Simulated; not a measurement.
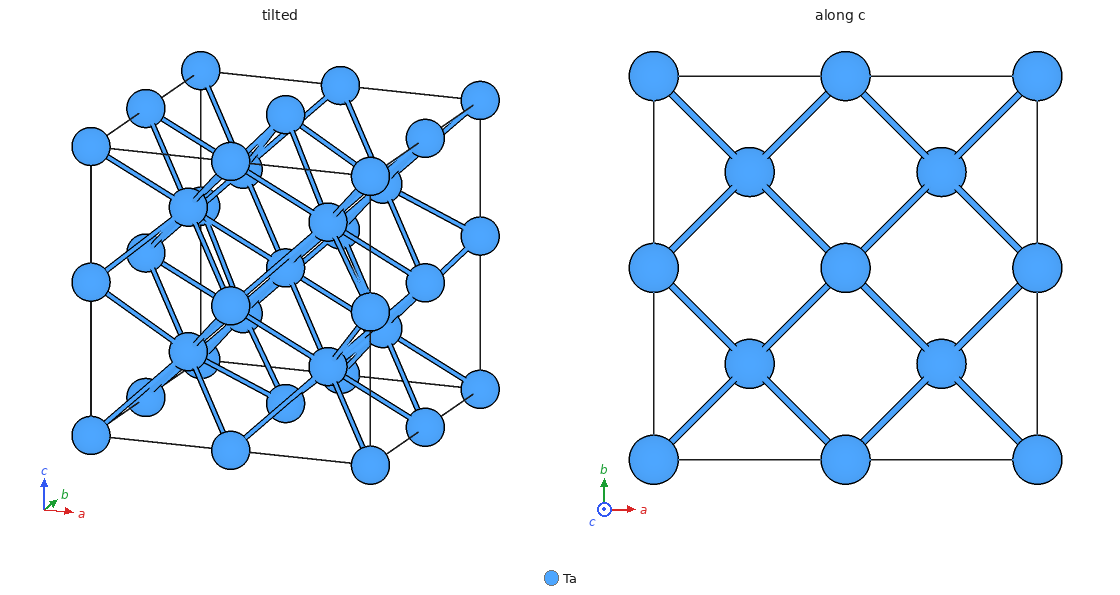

The crystal in a ball-and-stick representation, seen slightly off an axis and along the c axis. The lines enclose the conventional unit cell; boundary atoms appear with their images.

The cell is given by a = 6.56 Å, b = 6.56 Å, c = 6.56 Å, α = 90.00°, β = 90.00°, γ = 90.00°.

Bond cut-offs: Ta–Ta up to 3.06 Å (cut-off distances).

**Determine the atoms per cell.**

16 (tantalum), counting shared atoms by their share.

**Which Bravais lattice does it have?**

Body-centred tetragonal.

**Give the space group.**

I4mm (No. 107), with Ta on 2a, Ta on 8c, Ta on 2a and Ta on 4b.

The model was built from a structure as deposited in the Crystallography Open Database. The cell was then strained or its atoms displaced on purpose. It went into a calculation with the program.

At this level of theory the run's own cell isn't at rest (force components up to 2.1 eV/Å), so its distances can differ from those at equilibrium, the more so the softer the solid.

Timing: the PBEsol single point behind this (8 atoms in its input) took 3.9 min (wall time) on one thread of Intel Xeon Platinum 8259CL (Skylake/Cascade Lake), with a peak memory of 1.5 GiB. The host was shared, so the time is rough. The program was a development build.
